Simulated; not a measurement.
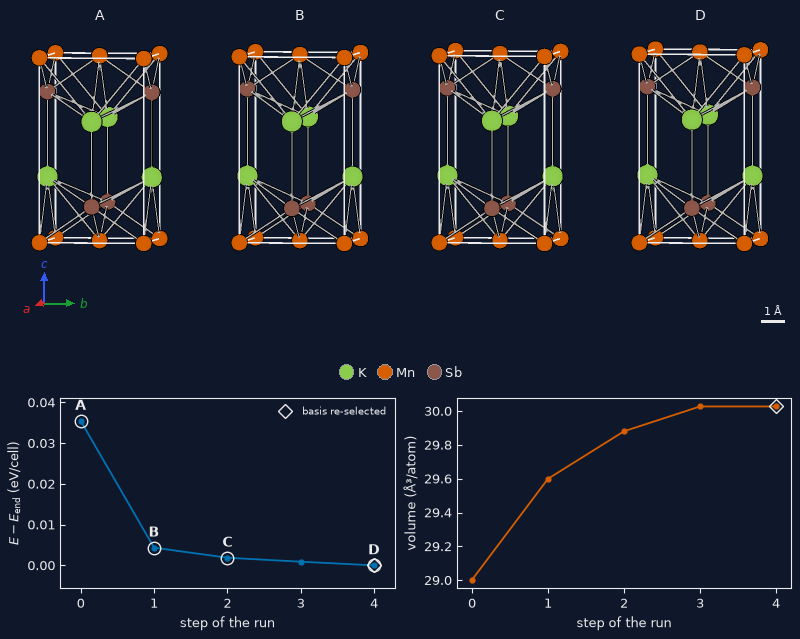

Frames of a relaxation of a crystal of KMnSb (built on the database type), marked on the history of the run. A ball-and-stick model of the cell of the calculation, seen from a free direction.

Case: structure reported for this formula (P4/nmm, No. 129).

Method: DFT PBE, scalar-relativistic, plane waves, PAW. (plane-wave cutoff 420 eV; k-point mesh 8 × 8 × 6; occupations gaussian; smearing width 0.1 eV; collinear spin; cell and atoms relaxed; force threshold 0.01 eV/Å; at most 80 steps)

Q: What happens along the run?

A: The largest moves relative to the cell, 0.087 Å, are those of Sb atoms. Largest moves by element: Sb 0.087 Å, K 0.013 Å. Mn stays in place. The volume changes by +3.5 %, with a = b 4.629 → 4.663 Å (+0.7 %), c 8.121 → 8.286 Å (+2.0 %). Some distances before and after: K–Sb 3.736 → 3.886 Å, K–Sb 3.487 → 3.554 Å, K–Mn 3.628 → 3.693 Å, Mn–Sb 2.809 → 2.792 Å. The space group stays P4/nmm (No. 129). After 3 accepted moves (4 points after the start) the energy has fallen by 35.5 meV per cell of the calculation. Largest force component: 0.28 eV/Å at the start, 0.006 eV/Å at the end. Pressure: 0.61 GPa at the start and 0.00 GPa at the end. The SCF was repeated once at an unchanged geometry on a basis and grid sized afresh for the cell, which shifted the energy by 0.9 meV per cell of the calculation at most. The run may lie on a higher electronic state than the lowest, so the end point isn't shown to be the ground-state structure. The run took 8.4 min on 1 thread of Arm Neoverse V2, on a shared host, peak memory 1 GiB. From step 0 to 1: Sb atoms move most (0.08 Å), volume +2.1 %, energy −31.1 meV per cell of the calculation. From step 1 to 2: volume +0.9 %, energy −2.5 meV per cell of the calculation. From step 2 to 4: volume +0.5 %, energy −1.9 meV per cell of the calculation.

```json
{"step": "0", "E − E(0), meV/atom": "0.00", "largest force component, eV/Å": "0.2762", "pressure, GPa": "0.61", "volume, Å³/atom": "29.002", "note": ""}
{"step": "1", "E − E(0), meV/atom": "-5.19", "largest force component, eV/Å": "0.0127", "pressure, GPa": "0.32", "volume, Å³/atom": "29.600", "note": ""}
{"step": "2", "E − E(0), meV/atom": "-5.60", "largest force component, eV/Å": "0.0112", "pressure, GPa": "0.10", "volume, Å³/atom": "29.880", "note": ""}
{"step": "3", "E − E(0), meV/atom": "-5.76", "largest force component, eV/Å": "0.0060", "pressure, GPa": "0.00", "volume, Å³/atom": "30.027", "note": ""}
{"step": "4", "E − E(0), meV/atom": "-5.91", "largest force component, eV/Å": "0.0060", "pressure, GPa": "0.00", "volume, Å³/atom": "30.027", "note": "same geometry, new basis"}
```
